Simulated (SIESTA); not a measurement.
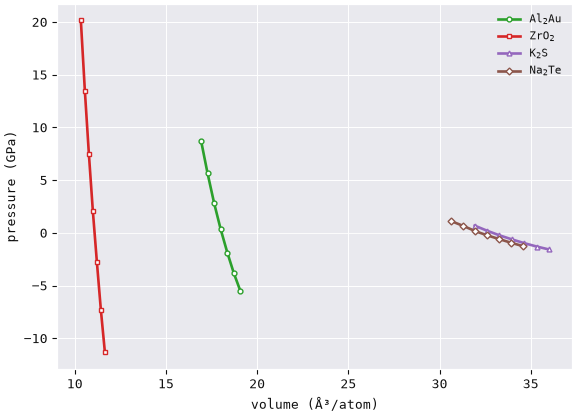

Pressure against volume, with one curve for each compound, for Al₂Au, K₂S, Na₂Te and ZrO₂ (all in space group Fm-3m (No. 225)).

Settings that differ: Al2Au: k mesh 8×8×8; ZrO2: k mesh 9×9×9; K2S: k mesh 6×6×6; Na2Te: k mesh 6×6×6.

The fitted equilibrium volumes, smallest first, are ZrO₂ 11.080, Al₂Au 18.051, Na₂Te 32.161, K₂S 32.920 Å³/atom. The fitted bulk moduli, smallest first, are K₂S 21.1, Na₂Te 21.4, Al₂Au 115.3, ZrO₂ 249.9 GPa. For Al₂Au, the pressure falls from 8.76 GPa at volume 16.92 Å³/atom to −5.52 GPa at 19.08 Å³/atom, and changes sign near 18.05 Å³/atom. For ZrO₂, the pressure falls from 20.15 GPa at volume 10.33 Å³/atom to −11.34 GPa at 11.65 Å³/atom, and changes sign near 11.08 Å³/atom. For K₂S, the pressure falls from 0.69 GPa at volume 31.92 Å³/atom to −1.57 GPa at 36.00 Å³/atom, and changes sign near 32.92 Å³/atom.

Computed with SIESTA 5.4.2: DFT in numerical atomic orbitals with pseudopotentials, no spin polarisation; energies at scaled volumes of the given cell, shape and fractions fixed, counted from the fit's minimum, third-order Birch-Murnaghan fit. Level: PBEsol.

| setting | value |
| --- | --- |
| occupations | Fermi–Dirac |
| smearing width | 0.05 eV |
| potentials | PseudoDojo 0.4 standard, converted to PSML, two zetas on semicore shells |

Keep in mind: mulliken charges of long orbitals; short basis over semicore shells (Al2Au); spin-orbit coupling left out, heavy elements (Al2Au).

Time and hardware: 4 timed runs behind this (PBEsol equation of state; inputs of 3 atoms) took 3.8 to 13 min of wall time each, on one thread of various AMD EPYC, Arm Neoverse and Intel Xeon processors. The hosts were shared with other jobs, which can slow a run.
